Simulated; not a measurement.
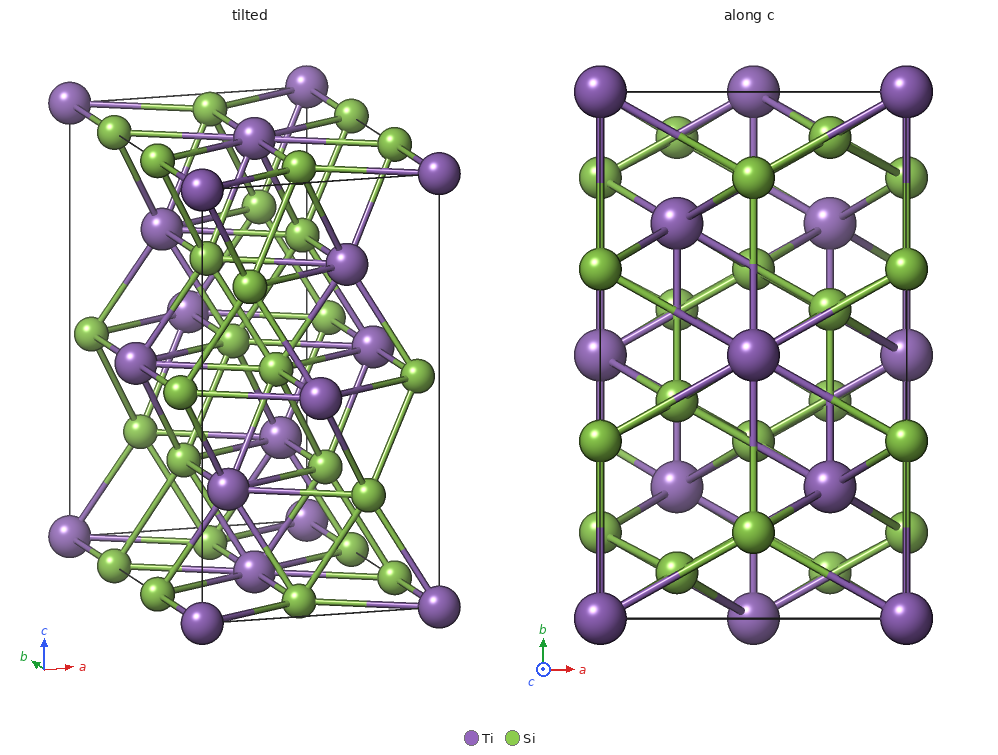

Structure drawing (ball-and-stick), viewed slightly off an axis and along the c axis. The wireframe shows the conventional unit cell.

TiSi2, space group Fddd (No. 70), a = 4.808 Å, b = 8.270 Å, c = 8.559 Å, α = 90.00°, β = 90.00°, γ = 90.00°. Its origin is a structure as deposited in the Crystallography Open Database. Earlier steps of the study may have refined or changed the cell and positions. A calculation with the program used it as input.

This one geometry was computed with an electronic-structure code (DFT, plane waves, PAW) at three levels of theory: r2SCAN, LDA and PBE.

Q: Which level gives the highest pressure at this volume, and what does that say about its equilibrium volume?

A: Highest: PBE (0.0 GPa), which points to the largest equilibrium volume. Lowest, with the smallest volume: LDA (-7.0 GPa). Levels within 0.5 GPa of each other can't be told apart.

Q: How does the band gap change with the level of theory?

A: All levels give a metal.

Q: Collect the results in a table.

A:
| level | cutoff (eV) | k-mesh of the run's cell | gap (eV) | pressure (GPa) |
| --- | --- | --- | --- | --- |
| r2SCAN | 500 | 10×10×10 | metal | -2.3 |
| LDA | 420 | 10×10×10 | metal | -7.0 |
| PBE | 420 | 10×10×10 | metal | 0.0 |

Gaps are taken on the k-mesh or band path of each run.

Wall time of the runs with 6 atoms in the input: LDA single point, 88 s on 2 threads of Arm Neoverse V1; r2SCAN single point, 2.2 min on 2 threads of Arm Neoverse V1; PBE single point, 2.4 min on one thread of Arm Neoverse V2. Each time covers all that its run computed. The hosts were shared, so the times are rough. The program was a development build.
